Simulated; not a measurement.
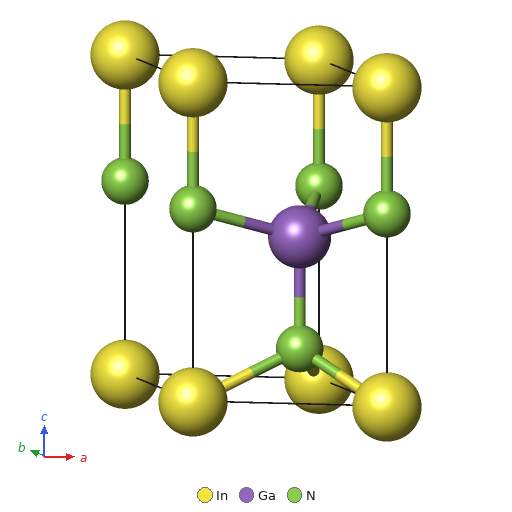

System: InGaN₂, space group P3m1 (No. 156). The picture shows the cell.

Structure:
```yaml
crystal:
  lattice:
    - [3.35356, 0.00000, 0.00000]
    - [-1.67678, 2.90426, 0.00000]
    - [0.00000, 0.00000, 5.49971]
  atoms:
    - { symbol: In, position: [0.00000, 0.00000, 0.99711] }
    - { symbol: Ga, position: [0.66667, 0.33333, 0.49592] }
    - { symbol: N, position: [0.66667, 0.33333, 0.14601] }
    - { symbol: N, position: [0.00000, 0.00000, 0.60256] }
```

How it was computed, with an electronic-structure code: biaxial strain in the xy plane and strain along z of a crystal, fractional coordinates fixed, by plane-wave density functional theory with PAW datasets, free energies less that of the undisturbed cell. Level: PBEsol, no spin polarisation.

- wave cutoff: 420 eV
- k mesh: 12×12×6
- occupations: Gaussian
- smearing width: 0.03 eV
- k shift: (0, 0, 0) (mesh steps)
- start: relaxed

What does the calculation give for the map of the energy change over strain zz and strain xx = yy? The grid: strain zz −0.05, −0.025, 0, 0.025, 0.05 ; strain xx = yy −0.05, −0.025, 0, 0.025, 0.05.

At the origin the energy is lower than all eight neighbouring grid points, so a minimum lies at or close to the given structure. The energy change is least, 0 meV/atom, at strain zz of 0 and strain xx = yy of 0, and largest, 178 meV/atom, at strain zz of −0.05 and strain xx = yy of −0.05. Near the origin the softest direction lies along strain zz, turned by about 15° so that strain xx = yy takes the opposite sign; the curvature across the valley is 2.4 times that along it.

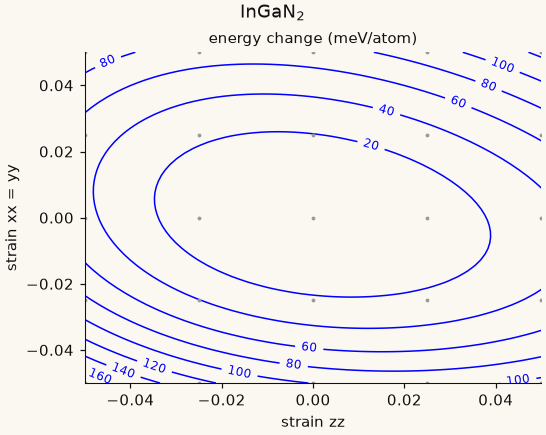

Keep in mind: gap closes along the scan on a mesh chosen for the insulator; narrow smearing for a metal.

Run times: 25 of the runs behind this (PBEsol single point; inputs of 4 atoms) took 5.6 to 9.9 s of wall time each (median 6.9 s), on 1 to 2 threads of Arm Neoverse V1 or Intel Xeon 6975P-C (Granite Rapids). Launch command of the longest: `dft run input.yaml --threads 2 --pin off --max-ram 5120MiB --backend cpu --events-out ev --progress --plain --runs-dir out`. The hosts were shared, and the program was a development build.
